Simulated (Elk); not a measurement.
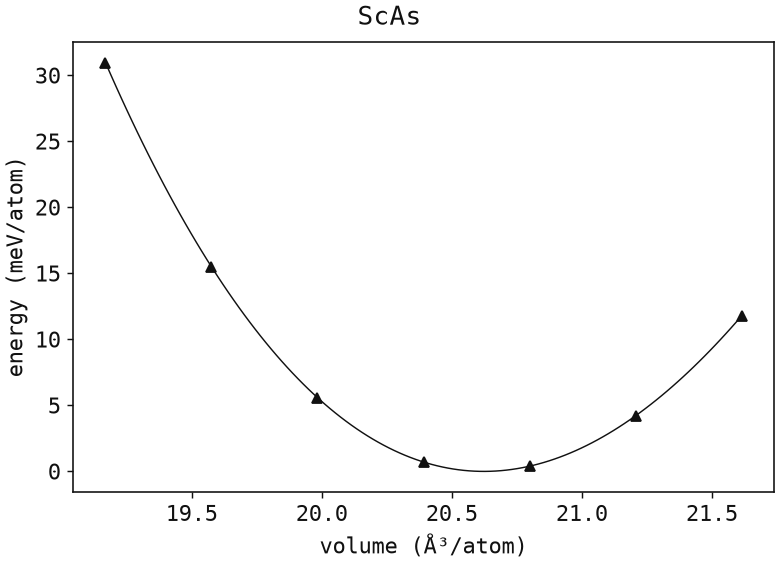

Caption: Energy against volume for ScAs, space group Fm-3m (No. 225).

A third-order Birch–Murnaghan fit gives V0 = 20.62 Å³/atom, B0 = 85.7 GPa and B′ = 4.0. The energy is 30.97 meV/atom at volume 19.17 Å³/atom and 11.80 meV/atom at 21.61 Å³/atom; the lowest computed point is at volume 20.80 Å³/atom (0.40 meV/atom).

Method: all-electron LAPW DFT, no spin polarisation; energies at scaled volumes of the given cell, shape and fractions fixed, counted from the fit's minimum, third-order Birch-Murnaghan fit (Elk 11.2.3 (patched build)). Level: PBE.

- k mesh: 8×8×8
- occupations: Fermi–Dirac
- smearing width: 0.05 eV
- potentials: APW+lo converged
- program settings: rgkmax 10

Cell as given: a = 3.864 Å, b = 3.864 Å, c = 3.864 Å, α = 60.00°, β = 60.00°, γ = 60.00°; 2 atoms.

Run time: the PBE single point behind this (2 atoms in its input) took 2.2 min on 4 threads of Arm Neoverse V2. Launch command: `OMP_NUM_THREADS=4 elk`. The host was shared with other jobs.
